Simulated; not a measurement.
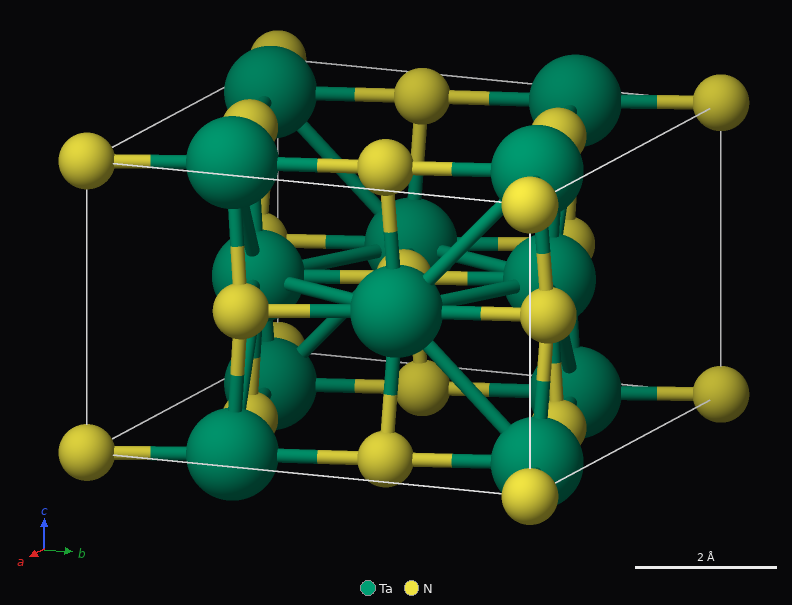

Crystal structure, ball-and-stick style, seen slightly off an axis. Thin lines show the conventional unit cell, with boundary atoms drawn in all their periodic places. Cell: a = 6.87 Å, b = 6.87 Å, c = 4.26 Å, α = 90.00°, β = 90.00°, γ = 90.00°.

Starting structure: a structure listed in the Materials Project. Earlier steps of the study, as a rule a relaxation of our own, may have changed the cell and positions, so they can lie some per cent off the listed ones. It went into a calculation with the program.

Question: Characterise what is shown.

Answer: Chemical formula Ta4N5. The atoms follow space group I4/m (No. 87); the Bravais lattice is body-centred tetragonal. There are 18 atoms in the cell: 8 Ta, 10 N. Taking every contact within bonding distance, one finds Ta 10 and N 4 to 5 (mean 4.8). Not all metal-metal contacts are counted.

All computed values are from DFT r2SCAN, scalar-relativistic, plane waves, PAW. Settings: a cutoff energy of 500 eV, k-points about 0.17 Å⁻¹ apart, Gaussian smearing of 0.1 eV, no spin polarisation.

Question: What does the calculation say: metal or gapped?

Answer: A metal: bands cross the Fermi level.

Question: List the Bader charges.

Answer: Ta +2.20 e; N -1.77 to -1.69 e.

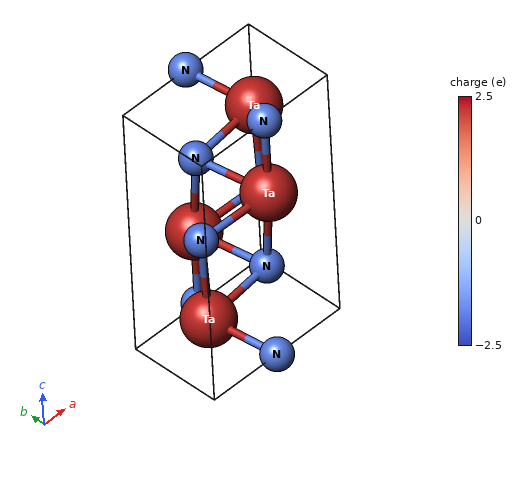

The atoms coloured by those charges. The run's cell of 9 atoms is drawn in a reduced setting, so axes and origin can differ from the first picture.

Question: Are forces and stress small enough to call this relaxed?

Answer: Yes. All forces vanish to within 0.01 eV/Å. The pressure is 0.0 GPa, close to zero.

Timing: the r2SCAN single point behind this (9 atoms in its input) took 99 s on 2 threads of AMD EPYC 9R45 (Zen 5), with a peak memory of 2.2 GiB. Launch command: `dft run input.yaml --threads 2 --pin off --max-ram 5120MiB --backend cpu --events-out ev --progress --plain --runs-dir out`. The host was shared with other jobs. The program was a development build.
